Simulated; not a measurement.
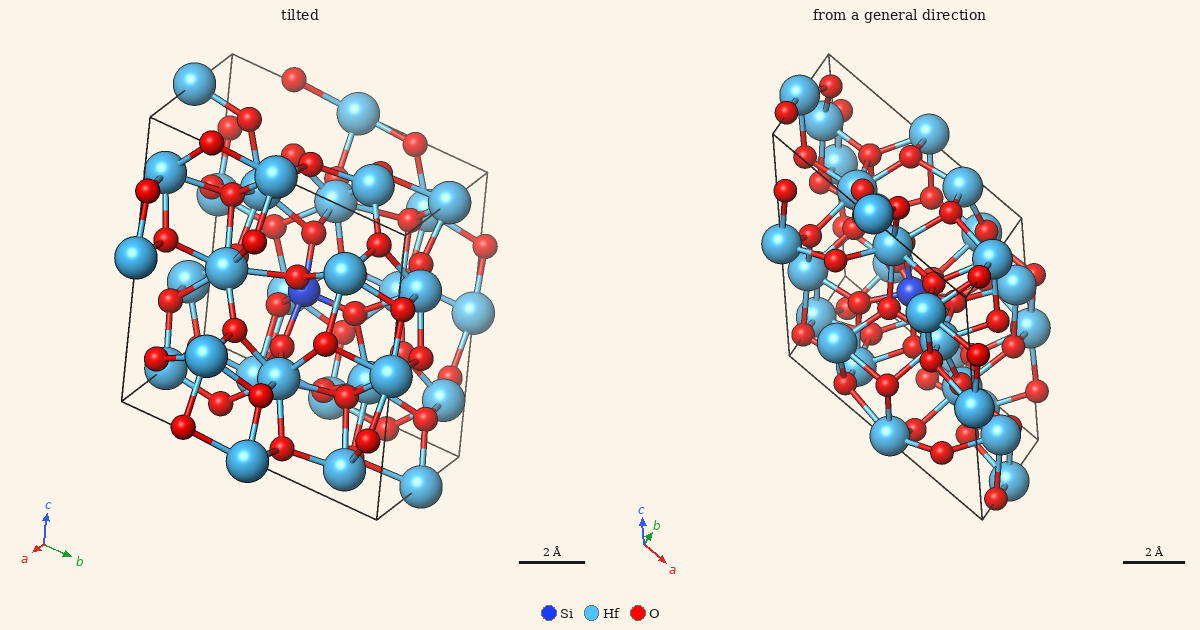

Shown here is a ball-and-stick view of the crystal, taken slightly off an axis and from a general direction. Lines trace the edges of the supercell. The host is HfO₂, in a cell of 48 sites, and the cell carries a charge of -1.

**Where does the cell differ from the host, and how?**

Silicon on a hafnium site (a substitutional impurity). It is bonded to five O at about 1.7 to 1.9 Å. Some metal-metal contacts may not be counted.

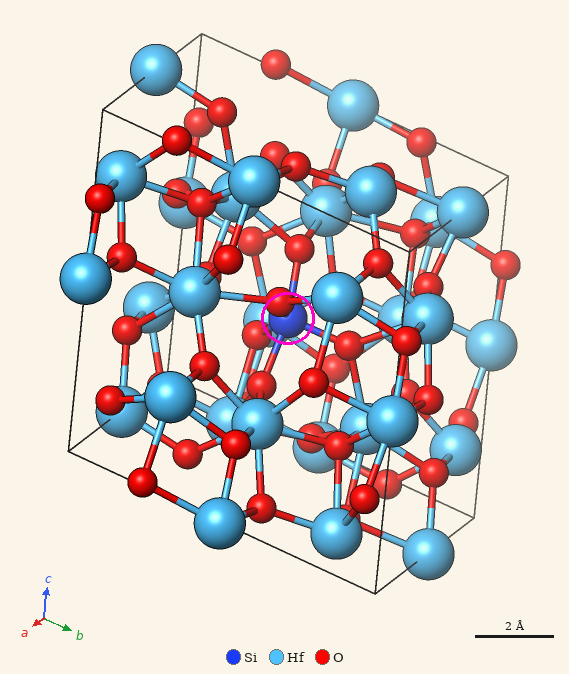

The same cell with a ring at the defect's site.

The cell started as a structure listed in the Materials Project, repeated into a supercell with a point defect put in. Earlier steps of the study, as a rule a relaxation of our own, may have changed the cell and positions, so they can lie some per cent off the listed ones. It was set up as input for a calculation with the program.

The PBE relaxation behind this (48 atoms in its input) was stopped at its time limit after 8.8 min of wall time on 4 threads of AMD EPYC 7B13 (Zen 3), with a peak memory of 4.1 GiB. The machine was shared, and the program was a development build.
